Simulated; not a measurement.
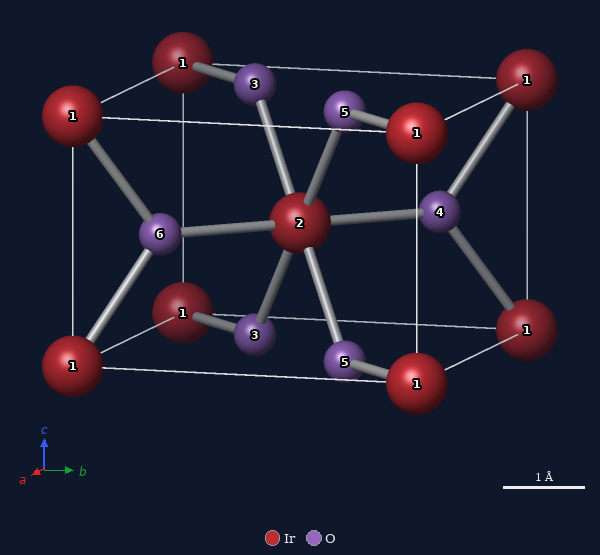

*The input geometry (ball-and-stick view of the cell of the calculation, seen slightly off an axis; atoms are numbered from 1 in the order of the input). An atom can appear more than once, as a periodic image.*

Near neighbours in the periodic cell (some may lie outside the picture): Ir has 6 O at 1.96 to 2.00 Å; O has 3 Ir at 1.96 to 2.00 Å.

**Geometry relaxation, with input and output: IrO2 (part 1 of 2)**

System: IrO2 (6 atoms in the cell).
Method: DFT PBEsol, scalar-relativistic, plane waves, PAW, no spin polarisation.

The structure derives from an entry of the Crystallography Open Database. Figures and captions count atoms from 1; the log counts them from 0 in places.

### Log
```
Engine: dft, aarch64-unknown-linux-gnu
Pseudopotentials: kind: paw
Pseudopotential: Ir, paw, valence charge 17, recommended cutoff 420 eV (normal), Ir.paw
Pseudopotential: O, paw, valence charge 6, recommended cutoff 420 eV (normal), O.paw
Functional definition: PBEsol
  exchange = pbesol_x
  correlation = pbesol_c
Crystal: 6 atoms, lattice volume = 64.107 Å³
Basis set: ecut = 420 eV, 1243 PW (Γ), exchange–correlation on 64×64×48 points (8 copies of the dense FFT grid, shifted against one another)
Bands: 35, of which v1, the nominal top of the filled ones, is band 29 counted from 1 (28 counted from 0)
Symmetry: 16 space group operations
Space group: P42/mnm (ITA 136), of the structure as read, at distance tolerance 4.0e-5 Å
k-points: 105 of 768
Non-local potential: Ir, projectors of the file, l = 0: 3, l = 1: 2, l = 2: 2, l = 3: 1
Non-local potential: O, projectors of the file, l = 0: 2, l = 1: 2, l = 2: 1
PAW form: soft (Blöchl's): semilocal exchange-correlation on the pseudo side does not see the compensation charge
PAW frozen core: Ir, regenerated for the run's functional, and the local potential with it (the file was generated under x = pbe(κ = 0.804, μ = 0.2195149727645171), c = pbe(β = 0.06672455060314922))
PAW frozen core: O, regenerated for the run's functional, and the local potential with it (the file was generated under x = pbe(κ = 0.804, μ = 0.2195149727645171), c = pbe(β = 0.06672455060314922))
PAW one-centre angular grid: Ir, 590 points (default); XC on 64 Gauss nodes
PAW one-centre angular grid: O, 110 points (default); XC on 64 Gauss nodes
Initial density: superposition of atomic densities (neutral atoms: chi_scale 0, normalization atom), corrected by the library's trained network
Initial wavefunctions: pseudopotential atomic-orbital guess
Functional: x = pbesol(κ = 0.804, μ = 0.12345679012345678), c = pbesol(β = 0.046)
SCF iter   1: F=—  HF=-25836.549480 eV  |F-HF|=—  |Δ(HF+E_count)|=         —  Δρ=1.94e-2  dr2=1.89e-1  ethr=1.77e-3  ⟨swp⟩=5.6  Hψ=13891  notcnv=0  defer=4
preconditioner: auto → LDOS  [metal: Δε(μ)=0.016 eV  Ē_g=11.000 eV  σ=0.100 eV  W_gap=0.09  n_scr=18 (ndim 8)  ℏωp=30.1 eV  f_vac=0.033  D(μ)=2.52/eV (n_scr^D=18)  β→1.0]
SCF iter   2: F=—  HF=-25836.515852 eV  |F-HF|=—  |Δ(HF+E_count)|=   3.36e-2  Δρ=1.16e-2  dr2=3.26e-2  ethr=3.25e-4  ⟨swp⟩=2.0  Hψ=7176  notcnv=0  defer=114
SCF iter   3: F=—  HF=-25836.506737 eV  |F-HF|=—  |Δ(HF+E_count)|=   9.12e-3  Δρ=3.11e-3  dr2=4.89e-3  ethr=5.62e-5  ⟨swp⟩=2.0  Hψ=6273  notcnv=0  defer=114
SCF iter   4: F=—  HF=-25836.505854 eV  |F-HF|=—  |Δ(HF+E_count)|=   8.83e-4  Δρ=6.79e-4  dr2=2.32e-4  ethr=8.43e-6  ⟨swp⟩=2.5  Hψ=5449  notcnv=0  defer=114
SCF iter   5: F=—  HF=-25836.505793 eV  |F-HF|=—  |Δ(HF+E_count)|=   6.07e-5  Δρ=1.10e-4  dr2=4.39e-6  ethr=4.01e-7  ⟨swp⟩=2.1  Hψ=5363  notcnv=0  defer=114
SCF iter   6: F=—  HF=-25836.505732 eV  |F-HF|=—  |Δ(HF+E_count)|=   6.09e-5  Δρ=1.65e-5  dr2=5.92e-8  ethr=1.72e-10  ⟨swp⟩=11.4  Hψ=27255  notcnv=0
SCF iter   7: F=-25836.505732 eV  HF=-25836.505732 eV  |F-HF|=5.13e-10  |Δ(HF+E_count)|=   5.36e-8  Δρ=3.14e-6  dr2=4.14e-9  ethr=1.02e-10  ⟨swp⟩=5.5  Hψ=21788  notcnv=0
SCF 1 converged in 7 iterations: F = -25836.505732 eV  dr2 = 4.14e-9
  greatest PAW one-centre occupation: 1.000 electrons in one spin orbital (limit 2), on the Ir atom at site 1 (counted from 0), in its partial waves of l = 0
relax step   1: F+E_penalty+E_count = -25836.50573197 eV  Δ(F+E_penalty+E_count) = +0.000e0 eV  max|allowed force component| = 1.078e-1 eV/Å  Δτ_max = 0.0000 Å  P = -4.616 GPa  Ω = 64.107 Å³  (7 SCF iters, dr2 threshold 1.00e-7 eV, accepted)
Crystal: 6 atoms, lattice volume = 63.094 Å³
Initial density: handed on by an earlier stage of this run
Initial wavefunctions: those handed on with the density
iter 1 solved again at ethr=4.90e-6 eV; its pass at ethr=3.10e-3 eV (dr2=2.84e-3 eV) is discarded
SCF iter   1: F=—  HF=-25836.528288 eV  |F-HF|=—  |Δ(HF+E_count)|=         —  Δρ=3.14e-3  dr2=3.06e-3  ethr=4.90e-6  ⟨swp⟩=2.0  Hψ=16615  notcnv=0
preconditioner: auto → LDOS  [metal: Δε(μ)=0.022 eV  Ē_g=11.202 eV  σ=0.100 eV  W_gap=0.13  n_scr=18 (ndim 8)  ℏωp=30.3 eV  f_vac=0.021  D(μ)=2.42/eV (n_scr^D=18)  β→1.0]
SCF iter   2: F=—  HF=-25836.527972 eV  |F-HF|=—  |Δ(HF+E_count)|=   3.16e-4  Δρ=1.89e-3  dr2=1.16e-3  ethr=4.90e-6  ⟨swp⟩=2.0  Hψ=5880  notcnv=0
SCF iter   3: F=—  HF=-25836.527598 eV  |F-HF|=—  |Δ(HF+E_count)|=   3.74e-4  Δρ=1.80e-4  dr2=1.09e-5  ethr=2.00e-6  ⟨swp⟩=2.0  Hψ=5791  notcnv=0
SCF iter   4: F=—  HF=-25836.527538 eV  |F-HF|=—  |Δ(HF+E_count)|=   5.99e-5  Δρ=2.26e-5  dr2=2.82e-7  ethr=1.03e-9  ⟨swp⟩=8.1  Hψ=28068  notcnv=0
SCF iter   5: F=-25836.527538 eV  HF=-25836.527538 eV  |F-HF|=2.07e-9  |Δ(HF+E_count)|=   5.50e-8  Δρ=5.46e-6  dr2=9.22e-9  ethr=4.86e-10  ⟨swp⟩=6.2  Hψ=23947  notcnv=0
SCF 2 converged in 5 iterations: F = -25836.527538 eV  dr2 = 9.22e-9
relax step   2: F+E_penalty+E_count = -25836.52753805 eV  Δ(F+E_penalty+E_count) = -2.181e-2 eV  max|allowed force component| = 1.932e-2 eV/Å  Δτ_max = 0.0066 Å  P = -0.137 GPa  Ω = 63.094 Å³  energy of the carried Pulay correction = +5.182e-3 eV  (5 SCF iters, dr2 threshold 6.00e-7 eV, accepted)
Crystal: 6 atoms, lattice volume = 63.076 Å³
iter 1 solved again at ethr=2.13e-8 eV; its pass at ethr=3.10e-3 eV (dr2=1.24e-5 eV) is discarded
SCF iter   1: F=—  HF=-25836.527808 eV  |F-HF|=—  |Δ(HF+E_count)|=         —  Δρ=2.74e-4  dr2=1.98e-5  ethr=2.13e-8  ⟨swp⟩=3.0  Hψ=17655  notcnv=0
preconditioner: auto → LDOS  [metal: Δε(μ)=0.017 eV  Ē_g=11.208 eV  σ=0.100 eV  W_gap=0.10  n_scr=18 (ndim 8)  ℏωp=30.3 eV  f_vac=0.022  D(μ)=2.41/eV (n_scr^D=18)  β→1.0]
SCF iter   2: F=—  HF=-25836.527750 eV  |F-HF|=—  |Δ(HF+E_count)|=   5.85e-5  Δρ=1.17e-4  dr2=5.91e-6  ethr=2.13e-8  ⟨swp⟩=2.0  Hψ=6516  notcnv=0
SCF iter   3: F=-25836.527747 eV  HF=-25836.527747 eV  |F-HF|=5.29e-8  |Δ(HF+E_count)|=   2.41e-6  Δρ=1.71e-5  dr2=9.70e-8  ethr=1.03e-9  ⟨swp⟩=7.9  Hψ=27854  notcnv=0
SCF 3 converged in 3 iterations: F = -25836.527747 eV  dr2 = 9.70e-8
relax step   3: F+E_penalty+E_count = -25836.52774739 eV  Δ(F+E_penalty+E_count) = -2.093e-4 eV  max|allowed force component| = 6.230e-3 eV/Å  Δτ_max = 0.0001 Å  P = +0.041 GPa  Ω = 63.076 Å³  energy of the carried Pulay correction = +5.272e-3 eV  (3 SCF iters, dr2 threshold 6.00e-7 eV, accepted)
Crystal: 6 atoms, lattice volume = 63.082 Å³
iter 1 solved again at ethr=1.06e-9 eV; its pass at ethr=3.10e-3 eV (dr2=6.18e-7 eV) is discarded
SCF iter   1: F=—  HF=-25836.527781 eV  |F-HF|=—  |Δ(HF+E_count)|=         —  Δρ=5.88e-5  dr2=6.94e-7  ethr=1.06e-9  ⟨swp⟩=2.6  Hψ=15240  notcnv=0
preconditioner: auto → LDOS  [metal: Δε(μ)=0.018 eV  Ē_g=11.207 eV  σ=0.100 eV  W_gap=0.10  n_scr=18 (ndim 8)  ℏωp=30.3 eV  f_vac=0.022  D(μ)=2.41/eV (n_scr^D=18)  β→1.0]
SCF iter   2: F=—  HF=-25836.527725 eV  |F-HF|=—  |Δ(HF+E_count)|=   5.63e-5  Δρ=2.23e-5  dr2=1.54e-7  ethr=1.06e-9  ⟨swp⟩=2.0  Hψ=6625  notcnv=0
SCF iter   3: F=—  HF=-25836.527725 eV  |F-HF|=—  |Δ(HF+E_count)|=   6.17e-8  Δρ=3.34e-6  dr2=3.50e-9  ethr=2.65e-10  ⟨swp⟩=2.3  Hψ=6364  notcnv=0
SCF iter   4: F=-25836.527725 eV  HF=-25836.527725 eV  |F-HF|=1.71e-10  |Δ(HF+E_count)|=  9.42e-10  Δρ=7.22e-7  dr2=2.40e-10  ethr=4.18e-12  ⟨swp⟩=7.0  Hψ=19275  notcnv=0
SCF 4 converged in 4 iterations: F = -25836.527725 eV  dr2 = 2.40e-10
relax step   4: F+E_penalty+E_count = -25836.52772488 eV  Δ(F+E_penalty+E_count) = +2.251e-5 eV  max|allowed force component| = 1.221e-3 eV/Å  Δτ_max = 0.0003 Å  P = +0.008 GPa  Ω = 63.082 Å³  energy of the carried Pulay correction = +5.243e-3 eV  (4 SCF iters, dr2 threshold 2.43e-9 eV, accepted)
Basis set: ecut = 420 eV, 1243 PW (Γ), exchange–correlation on 60×60×48 points (8 copies of the dense FFT grid, shifted against one another)
Initial wavefunctions: pseudopotential atomic-orbital guess (no wavefunctions were taken with the density)
iter 1 solved again at ethr=6.33e-8 eV; its pass at ethr=3.10e-3 eV (dr2=3.67e-5 eV) is discarded
SCF iter   1: F=—  HF=-25836.522745 eV  |F-HF|=—  |Δ(HF+E_count)|=         —  Δρ=1.60e-4  dr2=2.42e-6  ethr=6.33e-8  ⟨swp⟩=3.3  Hψ=23624  notcnv=0
preconditioner: auto → LDOS  [metal: Δε(μ)=0.018 eV  Ē_g=11.207 eV  σ=0.100 eV  W_gap=0.10  n_scr=18 (ndim 8)  ℏωp=30.3 eV  f_vac=0.024  D(μ)=2.41/eV (n_scr^D=18)  β→1.0]
SCF iter   2: F=—  HF=-25836.522733 eV  |F-HF|=—  |Δ(HF+E_count)|=   1.23e-5  Δρ=6.29e-5  dr2=1.48e-6  ethr=4.18e-9  ⟨swp⟩=2.0  Hψ=5867  notcnv=0
SCF iter   3: F=—  HF=-25836.522733 eV  |F-HF|=—  |Δ(HF+E_count)|=   4.03e-7  Δρ=1.19e-5  dr2=2.42e-8  ethr=2.55e-9  ⟨swp⟩=2.0  Hψ=5745  notcnv=0
SCF iter   4: F=—  HF=-25836.522733 eV  |F-HF|=—  |Δ(HF+E_count)|=  5.68e-10  Δρ=3.89e-6  dr2=6.81e-9  ethr=4.17e-11  ⟨swp⟩=2.0  Hψ=5852  notcnv=0
SCF iter   5: F=—  HF=-25836.522733 eV  |F-HF|=—  |Δ(HF+E_count)|=  8.11e-10  Δρ=1.85e-6  dr2=1.68e-9  ethr=1.17e-11  ⟨swp⟩=2.0  Hψ=5729  notcnv=0
SCF iter   6: F=-25836.522733 eV  HF=-25836.522733 eV  |F-HF|=5.46e-11  |Δ(HF+E_count)|=  3.89e-10  Δρ=3.53e-7  dr2=5.72e-11  ethr=1.00e-12  ⟨swp⟩=4.8  Hψ=19209  notcnv=0
SCF 5 converged in 6 iterations: F = -25836.522733 eV  dr2 = 5.72e-11
relax step   5: F+E_penalty+E_count = -25836.52273267 eV  Δ(F+E_penalty+E_count) = +4.992e-3 eV  max|allowed force component| = 1.378e-3 eV/Å  Δτ_max = 0.0000 Å  P = -0.125 GPa  Ω = 63.082 Å³  stress off target by 1.28e-1 GPa  SCF on the basis re-selected at this cell (its energy is not comparable with the rows above)  (6 SCF iters)
basis re-selected at this cell: Δ(F+E_penalty+E_count) = +4.992e-3 eV, ΔP = -0.133 GPa vs the last step (what re-selecting the basis moved, of the pressure what is left beyond the Pulay correction that the steps carried, after the strain that the cell walked since its last selection, with what the two solves' SCF thresholds leave and, on support functions, any second-order correction that the steps lacked; it is no measure of the basis error at this ecutwfc). The dense FFT grid was sized anew with the basis: this SCF ran on 30×30×24 points, the steps before it on 32×32×24, so part of this shift can come from that change (see relax.cell in the input reference). This SCF's stress stands 1.28e-1 GPa from its target on what of the cell is left free (relax.cell.stress_tol is 5.00e-2 GPa) and its largest allowed force component is 1.38e-3 eV/Å (relax.f_tol is 5.00e-3 eV/Å): not within both, so this SCF does not close the relaxation
Crystal: 6 atoms, lattice volume = 63.055 Å³
iter 1 solved again at ethr=4.63e-9 eV; its pass at ethr=3.10e-3 eV (dr2=2.69e-6 eV) is discarded
SCF iter   1: F=—  HF=-25836.522900 eV  |F-HF|=—  |Δ(HF+E_count)|=         —  Δρ=7.73e-5  dr2=2.15e-6  ethr=4.63e-9  ⟨swp⟩=2.1  Hψ=15346  notcnv=0
preconditioner: auto → LDOS  [metal: Δε(μ)=0.018 eV  Ē_g=11.212 eV  σ=0.100 eV  W_gap=0.10  n_scr=18 (ndim 8)  ℏωp=30.3 eV  f_vac=0.024  D(μ)=2.41/eV (n_scr^D=18)  β→1.0]
SCF iter   2: F=—  HF=-25836.522885 eV  |F-HF|=—  |Δ(HF+E_count)|=   1.44e-5  Δρ=4.99e-5  dr2=7.86e-7  ethr=3.70e-9  ⟨swp⟩=2.0  Hψ=5884  notcnv=0
SCF iter   3: F=-25836.522885 eV  HF=-25836.522885 eV  |F-HF|=2.99e-9  |Δ(HF+E_count)|=   2.47e-7  Δρ=4.42e-6  dr2=7.44e-9  ethr=7.09e-11  ⟨swp⟩=6.5  Hψ=24287  notcnv=0
SCF 6 converged in 3 iterations: F = -25836.522885 eV  dr2 = 7.44e-9
relax step   6: F+E_penalty+E_count = -25836.52288490 eV  Δ(F+E_penalty+E_count) = -1.522e-4 eV  max|allowed force component| = 7.671e-5 eV/Å  Δτ_max = 0.0001 Å  P = +0.002 GPa  Ω = 63.055 Å³  energy of the carried Pulay correction = +1.415e-4 eV  (3 SCF iters, dr2 threshold 4.11e-8 eV, accepted)
iter 1 solved again at ethr=7.04e-8 eV; its pass at ethr=3.10e-3 eV (dr2=4.08e-5 eV) is discarded
SCF iter   1: F=—  HF=-25836.522721 eV  |F-HF|=—  |Δ(HF+E_count)|=         —  Δρ=6.65e-6  dr2=6.82e-9  ethr=7.04e-8  ⟨swp⟩=3.2  Hψ=23564  notcnv=0
eigensolver tolerance schedule: the retry pair's looser diagonalisation over-reported the residual by 5991.27 of it (diagonalisation noise at 0.16 of the residual, at the tolerance the schedule requests for it); recorded, not acted on — ethr = c·dr2/N_el stays at c = 1.0e-1
SCF iter   2: F=—  HF=-25836.522707 eV  |F-HF|=—  |Δ(HF+E_count)|=   1.47e-5  Δρ=2.62e-6  dr2=2.08e-9  ethr=1.18e-11  ⟨swp⟩=3.1  Hψ=8388  notcnv=0
SCF iter   3: F=—  HF=-25836.522707 eV  |F-HF|=—  |Δ(HF+E_count)|=  4.51e-10  Δρ=8.04e-7  dr2=2.15e-10  ethr=3.59e-12  ⟨swp⟩=2.0  Hψ=5530  notcnv=0
SCF iter   4: F=-25836.522707 eV  HF=-25836.522707 eV  |F-HF|=1.09e-11  |Δ(HF+E_count)|=  3.64e-11  Δρ=2.87e-7  dr2=2.43e-11  ethr=1.00e-12  ⟨swp⟩=6.7  Hψ=18017  notcnv=0
SCF 7 converged in 4 iterations: F = -25836.522707 eV  dr2 = 2.43e-11
relax step   7: F+E_penalty+E_count = -25836.52270666 eV  Δ(F+E_penalty+E_count) = +1.782e-4 eV  max|allowed force component| = 7.132e-5 eV/Å  Δτ_max = 0.0000 Å  P = -0.000 GPa  Ω = 63.055 Å³  stress off target by 9.49e-4 GPa  SCF on the basis re-selected at this cell (its energy is not comparable with the rows above)  (4 SCF iters)
```

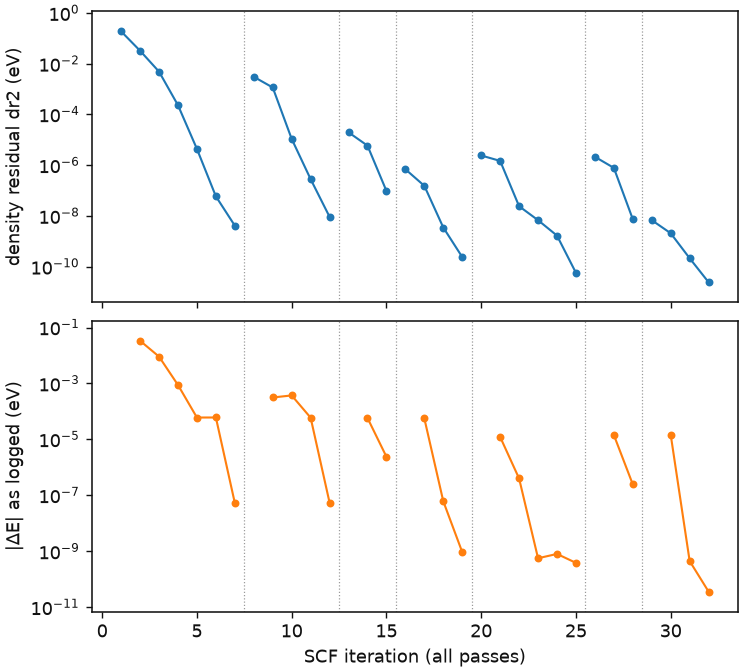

*Convergence of the self-consistent field: density residual dr2 and size of the energy change against the SCF iteration. The dotted lines part the SCF passes of the relaxation: geometry steps, rejected trials and re-solves on a re-selected basis.*

The 7 passes take 3 to 7 iterations each, 32 in all.

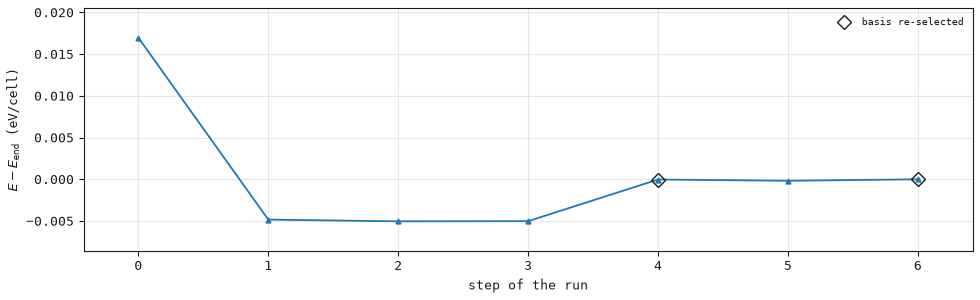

*Progress of the relaxation, step by step (the first geometry is step 0 here and step 1 in the log).*

The PBEsol cell relaxation behind this (6 atoms in its input) took 23 s on 4 threads of Arm Neoverse V2, with a peak memory of 0.5 GiB. Launch command: `dft run input.yaml --threads 4 --pin off --max-ram 11264MiB --backend cpu --events-out ev --progress --plain --runs-dir out`. The host was shared, so the time is rough. The program was a development build.
